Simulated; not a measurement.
# CuB$_{16}$P$_{16}$: nudged elastic band (part 3 of 3)

Continued. System: CuB$_{16}$P$_{16}$ (defect cell, 33 atoms in the cell). Method: DFT PBE, scalar-relativistic, plane waves, PAW, no spin polarisation; cutoff 420 eV, 2×2×2 k-mesh, Gaussian smearing of 0.02 eV. The structure derives from a Materials Project entry. It belongs to a series of runs on one base structure; here: climbing-image band for the jump of Cu by 2.65 A.

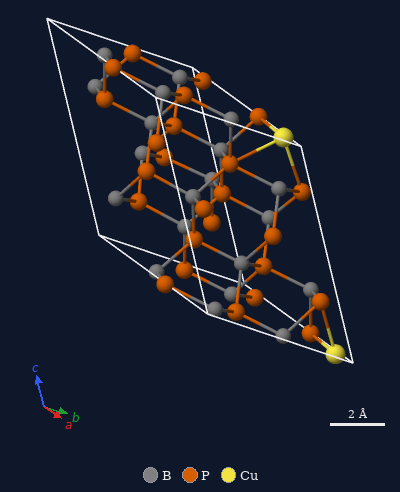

*The starting structure (ball-and-stick view of the cell of the calculation, seen at an oblique angle). An atom can appear more than once, as a periodic image.*

### The last band as extended XYZ (Å, eV, eV/Å)
```
33
Lattice="-4.7996 2.7711 -5.3056 4.7996 -2.7711 -5.3056 -3.1997 -5.5421 5.3056" Properties=species:S:1:pos:R:3:forces:R:3 image=0 energy=-21219.03863
B     1.5540   -4.6447   -2.6389   -0.0005   0.0001   0.0005
B    -3.1999   -1.7944   -2.6388   -0.0003   0.0003   0.0001
B    -0.0033   -1.8548   -2.6819   -0.0004   0.0022  -0.0002
B    -0.0090   -1.8582   -7.9362    0.0022   0.0029  -0.0006
B    -1.5478    0.8937   -2.6556   -0.0005  -0.0004  -0.0019
B    -1.6097    0.9294   -7.9521    0.0012  -0.0004  -0.0008
B    -1.5951   -4.6118    2.6237   -0.0019  -0.0001   0.0003
B    -1.5950   -4.6053   -2.6306   -0.0013  -0.0029  -0.0009
B     0.0066   -3.6832   -5.2988    0.0007  -0.0008  -0.0004
B    -0.0067   -3.7063    0.0068    0.0010  -0.0003  -0.0010
B    -1.5993   -0.9251   -5.3043    0.0011   0.0005   0.0001
B    -1.6568   -0.9555   -0.0237    0.0004   0.0015  -0.0008
B    -3.1434    1.8148   -5.3474   -0.0006   0.0004   0.0023
B    -1.6288   -6.4492    0.0010    0.0021  -0.0010   0.0002
B    -3.1982   -3.6945    0.0013   -0.0004  -0.0017   0.0000
B    -3.2006   -3.6295   -5.3295   -0.0014  -0.0012   0.0007
P    -3.2033   -1.8200   -5.9696    0.0001  -0.0006   0.0014
P    -3.2252   -1.8580   -0.6639    0.0008   0.0007   0.0006
P    -0.0031   -1.9099   -0.7166   -0.0004   0.0010  -0.0004
P    -0.0081   -1.8467   -5.9578   -0.0009   0.0003  -0.0010
P     3.1506   -1.8190   -6.0011   -0.0033   0.0023  -0.0006
P    -1.5628    0.9023   -5.9732    0.0006   0.0001  -0.0001
P    -6.3469   -1.8134   -0.7165   -0.0006  -0.0004  -0.0016
P    -1.6045   -4.6118   -0.6522    0.0000   0.0010  -0.0002
P    -0.0124   -3.6981   -3.3186   -0.0004  -0.0004  -0.0001
P    -4.8029   -0.9113   -3.3186    0.0001   0.0001   0.0002
P    -1.5951   -0.9272   -3.3228    0.0022  -0.0001   0.0001
P     3.1423   -3.7225   -3.2732    0.0015   0.0017  -0.0002
P     1.6462   -0.9505   -8.5746    0.0005  -0.0005   0.0020
P    -1.6085   -6.4608    1.9871    0.0005  -0.0006   0.0009
P    -3.1942   -3.6971    1.9828    0.0010  -0.0019   0.0005
P    -3.2044   -3.6310   -3.2732   -0.0016  -0.0029  -0.0005
Cu    0.0084   -0.0048   -9.8749   -0.0014   0.0009   0.0016
33
Lattice="-4.7996 2.7711 -5.3056 4.7996 -2.7711 -5.3056 -3.1997 -5.5421 5.3056" Properties=species:S:1:pos:R:3:forces:R:3 image=1 energy=-21218.86157
B     1.5789   -4.6310   -2.6404   -0.0196  -0.0083  -0.0214
B    -3.1993   -1.8229   -2.6404   -0.0026   0.0211  -0.0214
B    -0.0070   -1.8610   -2.6755    0.0058   0.0155  -0.0264
B    -0.0044   -1.8521   -7.9513   -0.0018  -0.0107  -0.0035
B    -1.5831    0.9140   -2.6574    0.0372  -0.0215  -0.0158
B    -1.5990    0.9232   -7.9641   -0.0061   0.0035  -0.0069
B    -1.5916   -4.6055    2.6301   -0.0105  -0.0127  -0.0264
B    -1.5980   -4.6122   -2.6457    0.0084   0.0069  -0.0035
B     0.0359   -3.6659   -5.2902   -0.0460  -0.0202  -0.0308
B    -0.0070   -3.7403    0.0154   -0.0055   0.0500  -0.0308
B    -1.5992   -0.9262   -5.2963    0.0082  -0.0006  -0.0203
B    -1.6907   -0.9775    0.0034   -0.0016   0.0137  -0.0678
B    -3.0991    1.7892   -5.3281   -0.0113   0.0066  -0.0554
B    -1.6641   -6.4287    0.0213    0.0456  -0.0263  -0.0413
B    -3.1973   -3.6941    0.0093    0.0047  -0.0068  -0.0203
B    -3.1985   -3.5892   -5.3022   -0.0126  -0.0055  -0.0678
P    -3.1953   -1.8151   -5.9730   -0.0002   0.0220  -0.0114
P    -3.2255   -1.8673   -0.6674   -0.0192  -0.0108  -0.0114
P    -0.0001   -1.9739   -0.7273   -0.0049   0.0896  -0.0053
P    -0.0133   -1.8388   -5.9635    0.0106  -0.0115  -0.0066
P     3.0873   -1.7825   -6.0116    0.0885  -0.0511  -0.0059
P    -1.5455    0.8923   -5.9808    0.0141  -0.0081  -0.0118
P    -6.2900   -1.7840   -0.7273   -0.0800  -0.0405  -0.0053
P    -1.6139   -4.6112   -0.6579    0.0153  -0.0034  -0.0066
P    -0.0031   -3.7008   -3.3166   -0.0091   0.0093  -0.0149
P    -4.7960   -0.9180   -3.3166   -0.0125   0.0032  -0.0149
P    -1.6019   -0.9243   -3.3113    0.0008   0.0021  -0.0179
P     3.1735   -3.7097   -3.2946   -0.0204  -0.0017   0.0012
P     1.6135   -0.9315   -8.6093    0.0236  -0.0136   0.0204
P    -1.6114   -6.4591    2.0044    0.0036  -0.0021  -0.0332
P    -3.2002   -3.6926    1.9943   -0.0014  -0.0017  -0.0179
P    -3.2000   -3.6645   -3.2946   -0.0087   0.0185   0.0012
Cu    0.0086   -0.0050  -10.3192    0.0076  -0.0044   0.6003
33
Lattice="-4.7996 2.7711 -5.3056 4.7996 -2.7711 -5.3056 -3.1997 -5.5421 5.3056" Properties=species:S:1:pos:R:3:forces:R:3 image=2 energy=-21218.45245
B     1.5936   -4.6245   -2.6378   -0.0286   0.0119   0.0087
B    -3.1976   -1.8389   -2.6378   -0.0246   0.0188   0.0087
B    -0.0102   -1.8726   -2.6701   -0.0113   0.0107  -0.0213
B    -0.0019   -1.8453   -7.9606   -0.0053  -0.0044   0.0258
B    -1.6108    0.9300   -2.6596    0.0109  -0.0063   0.0009
B    -1.5953    0.9211   -7.9703   -0.0109   0.0063   0.0144
B    -1.5831   -4.5969    2.6355   -0.0149   0.0045  -0.0213
B    -1.6027   -4.6178   -2.6550    0.0012   0.0068   0.0258
B     0.0702   -3.6511   -5.2800   -0.0421  -0.0423   0.0013
B    -0.0027   -3.7773    0.0256    0.0156   0.0577   0.0013
B    -1.6043   -0.9265   -5.2938    0.0105  -0.0064   0.0072
B    -1.6882   -0.9870    0.0383   -0.0457  -0.0112  -0.0471
B    -3.0915    1.7849   -5.2992    0.0422  -0.0244  -0.0371
B    -1.6974   -6.4095    0.0401    0.0563  -0.0325  -0.0013
B    -3.1995   -3.6896    0.0118    0.0108  -0.0059   0.0072
B    -3.1891   -3.5866   -5.2673   -0.0131   0.0452  -0.0471
P    -3.1929   -1.8308   -5.9780   -0.0102   0.0421  -0.0238
P    -3.2107   -1.8615   -0.6724   -0.0415  -0.0122  -0.0238
P     0.0040   -2.0385   -0.7367    0.0091   0.0817  -0.1340
P    -0.0217   -1.8286   -5.9736   -0.0060   0.0052  -0.0347
P     3.0249   -1.7464   -6.0191    0.0515  -0.0297  -0.1249
P    -1.5530    0.8966   -5.9871    0.0338  -0.0195  -0.0329
P    -6.2320   -1.7552   -0.7367   -0.0662  -0.0488  -0.1340
P    -1.6270   -4.6090   -0.6680   -0.0075   0.0026  -0.0347
P     0.0056   -3.7084   -3.3205    0.0148  -0.0097  -0.0560
P    -4.7850   -0.9217   -3.3205    0.0158  -0.0080  -0.0560
P    -1.6019   -0.9251   -3.3120    0.0121   0.0077  -0.0500
P     3.1887   -3.7079   -3.3079   -0.0098  -0.0060  -0.0156
P     1.5986   -0.9229   -8.6371    0.0365  -0.0211  -0.0174
P    -1.6124   -6.4586    2.0126    0.0134  -0.0077  -0.0797
P    -3.1996   -3.6923    1.9936   -0.0006  -0.0143  -0.0500
P    -3.1939   -3.6786   -3.3079    0.0003   0.0114  -0.0156
Cu    0.0023   -0.0013  -10.7749    0.0036  -0.0020   0.9569
33
Lattice="-4.7996 2.7711 -5.3056 4.7996 -2.7711 -5.3056 -3.1997 -5.5421 5.3056" Properties=species:S:1:pos:R:3:forces:R:3 image=3 energy=-21218.17105
B     1.6041   -4.6242   -2.6486   -0.0001   0.0002   0.0002
B    -3.1927   -1.8482   -2.6486   -0.0002   0.0000   0.0002
B    -0.0078   -1.8784   -2.6611    0.0002   0.0008   0.0007
B     0.0007   -1.8430   -7.9747    0.0005   0.0005   0.0013
B    -1.6222    0.9366   -2.6630    0.0000   0.0000  -0.0002
B    -1.5907    0.9184   -7.9793    0.0002  -0.0001  -0.0005
B    -1.5769   -4.5961    2.6445   -0.0006  -0.0006   0.0007
B    -1.6033   -4.6212   -2.6691   -0.0002  -0.0006   0.0013
B     0.0985   -3.6302   -5.2787    0.0017   0.0001   0.0001
B    -0.0066   -3.8123    0.0270    0.0008  -0.0015   0.0001
B    -1.6087   -0.9246   -5.3008   -0.0004   0.0004  -0.0001
B    -1.6588   -0.9751    0.0284    0.0051  -0.0085  -0.0015
B    -3.1189    1.8007   -5.3073   -0.0031   0.0018  -0.0020
B    -1.7248   -6.3937    0.0464    0.0013  -0.0008   0.0021
B    -3.2033   -3.6866    0.0049   -0.0006   0.0001  -0.0001
B    -3.1847   -3.6180   -5.2772    0.0099  -0.0001  -0.0015
P    -3.1844   -1.8479   -5.9759   -0.0020  -0.0002  -0.0005
P    -3.1916   -1.8604   -0.6703   -0.0009   0.0018  -0.0005
P     0.0036   -2.0739   -0.6994    0.0011   0.0019   0.0016
P    -0.0233   -1.8225   -5.9775   -0.0002   0.0001  -0.0011
P     3.0026   -1.7336   -5.9868    0.0005  -0.0003  -0.0045
P    -1.5638    0.9029   -5.9848    0.0014  -0.0008   0.0001
P    -6.2016   -1.7372   -0.6994   -0.0011  -0.0019   0.0016
P    -1.6330   -4.6106   -0.6719   -0.0002   0.0001  -0.0011
P     0.0092   -3.7077   -3.3170    0.0003  -0.0005   0.0002
P    -4.7838   -0.9252   -3.3170    0.0006   0.0000   0.0002
P    -1.6053   -0.9258   -3.3105    0.0001   0.0004  -0.0002
P     3.1921   -3.7041   -3.3145   -0.0005   0.0009  -0.0002
P     1.5890   -0.9174   -8.6467    0.0004  -0.0002  -0.0003
P    -1.6144   -6.4574    2.0223   -0.0003   0.0002   0.0005
P    -3.2006   -3.6889    1.9951   -0.0003  -0.0003  -0.0002
P    -3.1955   -3.6834   -3.3145   -0.0010   0.0000  -0.0002
Cu    0.0006   -0.0004  -11.2427   -0.0121   0.0070   0.0040
33
Lattice="-4.7996 2.7711 -5.3056 4.7996 -2.7711 -5.3056 -3.1997 -5.5421 5.3056" Properties=species:S:1:pos:R:3:forces:R:3 image=4 energy=-21218.37281
B     1.6087   -4.6208   -2.6562    0.0072   0.0067   0.0109
B    -3.1933   -1.8538   -2.6562   -0.0022  -0.0096   0.0109
B    -0.0060   -1.8739   -2.6498    0.0025   0.0074   0.0435
B     0.0021   -1.8448   -7.9765    0.0014  -0.0017   0.0216
B    -1.6244    0.9379   -2.6652   -0.0057   0.0033   0.0169
B    -1.5896    0.9178   -7.9794    0.0017  -0.0010   0.0239
B    -1.5799   -4.6000    2.6559   -0.0052  -0.0059   0.0435
B    -1.6010   -4.6215   -2.6709    0.0022  -0.0004   0.0216
B     0.1039   -3.6276   -5.2787    0.0113   0.0075   0.0227
B    -0.0062   -3.8183    0.0269   -0.0008  -0.0135   0.0227
B    -1.6123   -0.9254   -5.3130   -0.0077  -0.0001   0.0030
B    -1.6229   -0.9555    0.0144    0.0686   0.0372  -0.0048
B    -3.1549    1.8215   -5.3133   -0.0707   0.0408   0.0098
B    -1.7232   -6.3946    0.0382    0.0002  -0.0001   0.0082
B    -3.2045   -3.6832   -0.0074   -0.0037   0.0068   0.0030
B    -3.1837   -3.6589   -5.2912    0.0020  -0.0780  -0.0048
P    -3.1852   -1.8609   -5.9792   -0.0027  -0.0226   0.0185
P    -3.1808   -1.8532   -0.6736    0.0182   0.0136   0.0185
P     0.0076   -2.0503   -0.6487    0.0078   0.0476   0.1222
P    -0.0222   -1.8246   -5.9828    0.0004  -0.0042   0.0144
P     3.0256   -1.7468   -5.9480    0.0444  -0.0256   0.1008
P    -1.5776    0.9108   -5.9854   -0.0249   0.0144   0.0237
P    -6.2200   -1.7525   -0.6487   -0.0373  -0.0305   0.1222
P    -1.6307   -4.6106   -0.6772    0.0038   0.0017   0.0144
P     0.0126   -3.7050   -3.3145    0.0058   0.0063   0.0309
P    -4.7844   -0.9295   -3.3145   -0.0026  -0.0082   0.0309
P    -1.6112   -0.9295   -3.3256   -0.0123  -0.0053  -0.0038
P     3.2014   -3.6993   -3.3237    0.0154   0.0098   0.0091
P     1.5819   -0.9133   -8.6502   -0.0121   0.0070   0.0211
P    -1.6092   -6.4604    2.0113    0.0076  -0.0044   0.0046
P    -3.2003   -3.6820    1.9800   -0.0015   0.0133  -0.0038
P    -3.1950   -3.6939   -3.3237   -0.0008  -0.0183   0.0091
Cu   -0.0012    0.0007  -11.6836   -0.0104   0.0060  -0.7856
33
Lattice="-4.7996 2.7711 -5.3056 4.7996 -2.7711 -5.3056 -3.1997 -5.5421 5.3056" Properties=species:S:1:pos:R:3:forces:R:3 image=5 energy=-21218.82159
B     1.6092   -4.6166   -2.6565    0.0001   0.0090   0.0263
B    -3.1966   -1.8564   -2.6565   -0.0078  -0.0046   0.0263
B    -0.0034   -1.8796   -2.6563    0.0041  -0.0131   0.0138
B     0.0020   -1.8471   -7.9721   -0.0015  -0.0030   0.0364
B    -1.6276    0.9397   -2.6754   -0.0090   0.0052   0.0051
B    -1.5854    0.9153   -7.9746    0.0080  -0.0046   0.0369
B    -1.5737   -4.5994    2.6493    0.0134   0.0030   0.0138
B    -1.5992   -4.6203   -2.6665    0.0018   0.0028   0.0364
B     0.0843   -3.6402   -5.2843   -0.0397  -0.0232   0.0157
B    -0.0051   -3.7950    0.0213    0.0002   0.0460   0.0157
B    -1.6114   -0.9270   -5.3275    0.0010  -0.0021  -0.0013
B    -1.6057   -0.9425    0.0122    0.0345   0.0281   0.0207
B    -3.1762    1.8338   -5.3092   -0.0449   0.0259   0.0339
B    -1.6989   -6.4087    0.0182    0.0468  -0.0270  -0.0132
B    -3.2027   -3.6831   -0.0219    0.0024   0.0002  -0.0013
B    -3.1863   -3.6803   -5.2934   -0.0071  -0.0439   0.0207
P    -3.1902   -1.8648   -5.9787   -0.0114  -0.0069   0.0280
P    -3.1798   -1.8469   -0.6731    0.0002   0.0133   0.0280
P     0.0087   -1.9848   -0.6123    0.0018   0.1349   0.1021
P    -0.0171   -1.8317   -5.9846    0.0089  -0.0145   0.0233
P     3.0849   -1.7810   -5.9149    0.1212  -0.0700   0.0958
P    -1.5864    0.9159   -5.9836   -0.0191   0.0110   0.0310
P    -6.2761   -1.7862   -0.6123   -0.1159  -0.0691   0.1020
P    -1.6220   -4.6114   -0.6790    0.0170  -0.0005   0.0233
P     0.0115   -3.7064   -3.3131   -0.0030  -0.0013   0.0307
P    -4.7837   -0.9278   -3.3131   -0.0004   0.0033   0.0307
P    -1.6243   -0.9388   -3.3475   -0.0277  -0.0178  -0.0180
P     3.2050   -3.6989   -3.3195    0.0060   0.0016   0.0371
P     1.5781   -0.9111   -8.6389   -0.0073   0.0042   0.0521
P    -1.5919   -6.4704    1.9872    0.0336  -0.0194  -0.0226
P    -3.1988   -3.6661    1.9582    0.0015   0.0329  -0.0180
P    -3.1935   -3.6972   -3.3195    0.0016  -0.0060   0.0371
Cu   -0.0036    0.0020  -12.1155   -0.0095   0.0055  -0.8485
33
Lattice="-4.7996 2.7711 -5.3056 4.7996 -2.7711 -5.3056 -3.1997 -5.5421 5.3056" Properties=species:S:1:pos:R:3:forces:R:3 image=6 energy=-21219.03863
B     1.6066   -4.6069   -2.6460   -0.0010   0.0003  -0.0010
B    -3.2063   -1.8589   -2.6460   -0.0007   0.0008  -0.0004
B     0.0009   -1.9127   -2.6767    0.0014   0.0012   0.0007
B    -0.0015   -1.8476   -7.9571    0.0004   0.0017   0.0000
B    -1.6562    0.9562   -2.6946    0.0006  -0.0004   0.0023
B    -1.5710    0.9070   -7.9575   -0.0021   0.0010   0.0002
B    -1.5429   -4.5866    2.6291   -0.0004  -0.0015  -0.0008
B    -1.6004   -4.6170   -2.6515   -0.0011  -0.0005   0.0001
B     0.0459   -3.6684   -5.2917    0.0005  -0.0001   0.0005
B     0.0001   -3.7477    0.0140    0.0003  -0.0003   0.0001
B    -1.6046   -0.9303   -5.3347    0.0019   0.0001   0.0003
B    -1.6048   -0.9369    0.0222    0.0013   0.0029  -0.0009
B    -3.1899    1.8417   -5.2993   -0.0012   0.0004  -0.0008
B    -1.6520   -6.4358   -0.0028    0.0005   0.0004  -0.0019
B    -3.1964   -3.6873   -0.0291    0.0004  -0.0022  -0.0002
B    -3.1908   -3.6839   -5.2834   -0.0022  -0.0029  -0.0006
P    -3.1964   -1.8598   -5.9714   -0.0001  -0.0001   0.0002
P    -3.1873   -1.8441   -0.6658    0.0004   0.0004  -0.0001
P     0.0046   -1.9111   -0.6204    0.0016   0.0029  -0.0005
P    -0.0055   -1.8451   -5.9756   -0.0010   0.0019   0.0005
P     3.1534   -1.8206   -5.9218   -0.0005   0.0005   0.0020
P    -1.5912    0.9187   -5.9714   -0.0005   0.0006   0.0009
P    -6.3420   -1.8196   -0.6204   -0.0015  -0.0017  -0.0002
P    -1.6046   -4.6149   -0.6700   -0.0022   0.0001   0.0001
P     0.0035   -3.7221   -3.3168   -0.0001   0.0006   0.0014
P    -4.7742   -0.9131   -3.3167   -0.0008  -0.0007   0.0006
P    -1.6524   -0.9576   -3.3694    0.0006   0.0004  -0.0016
P     3.2044   -3.7014   -3.3050    0.0000  -0.0010  -0.0002
P     1.5628   -0.9023   -8.6260   -0.0006  -0.0001  -0.0001
P    -1.5507   -6.4942    1.9574    0.0033  -0.0023  -0.0006
P    -3.1966   -3.6323    1.9362    0.0004  -0.0010  -0.0004
P    -3.1916   -3.6954   -3.3050    0.0009  -0.0003  -0.0010
Cu   -0.0084    0.0048  -12.5277    0.0014  -0.0009   0.0016
```

### Summary

```tsv
quantity	value
outcome	converged
highest image above the start	0.868 eV
highest image above the end	0.868 eV
electrons treated	147
wall time	4.5 min (CPU time 12 min)
peak memory	2.1 GiB
```

### Notes

The k-point mesh may be coarse for a cell of this size, so the results may not be converged. The order of the saddle point was not checked.
